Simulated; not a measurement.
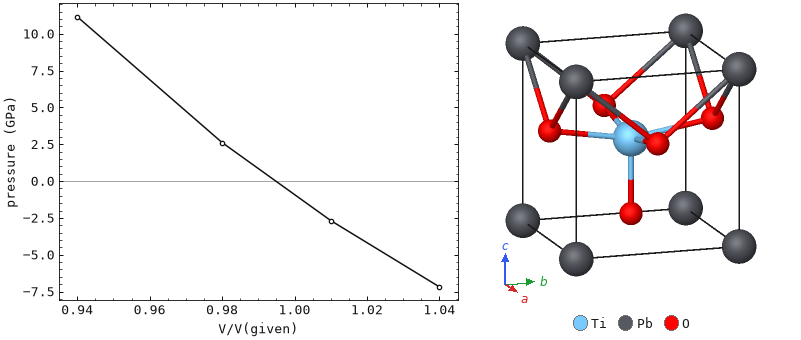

Method: periodic Kohn-Sham DFT of a crystal at fixed atoms, scaled to the stated factor times the given cell; pressure positive in compression. Level: PBEsol, no spin-orbit coupling.

- method: all-electron PAW
- relativity: scalar
- k mesh: 9×9×8
- occupations: Fermi–Dirac
- smearing width: 0.03 eV
- nucleus: Gaussian

Cell as given: a = 3.899 Å, b = 3.899 Å, c = 4.150 Å, α = 90.00°, β = 90.00°, γ = 90.00°; 5 atoms.

Figure. Pressure against V/V(given) for TiPbO₃, space group P4mm (No. 99). The conventional cell is drawn beside the plot.

V(given) is 12.62 Å³/atom.

The pressure falls from 11.2 GPa at V/V(given) 0.94 to −7.2 GPa at 1.04, and changes sign near 0.99.

Caveats: field gradient without spin-orbit coupling on heavy atoms; no spin-orbit coupling on heavy atoms; the atomic fractions, and in a volume scan the shape, are frozen while scaling, which makes layered, chain and framework solids too stiff.

Timing: 4 timed runs behind this (inputs of 5 atoms) took 21 to 24 s of wall time each, on 2 threads of Intel Xeon 6975P-C (Granite Rapids). The hosts were shared with other jobs. The program was a development build.
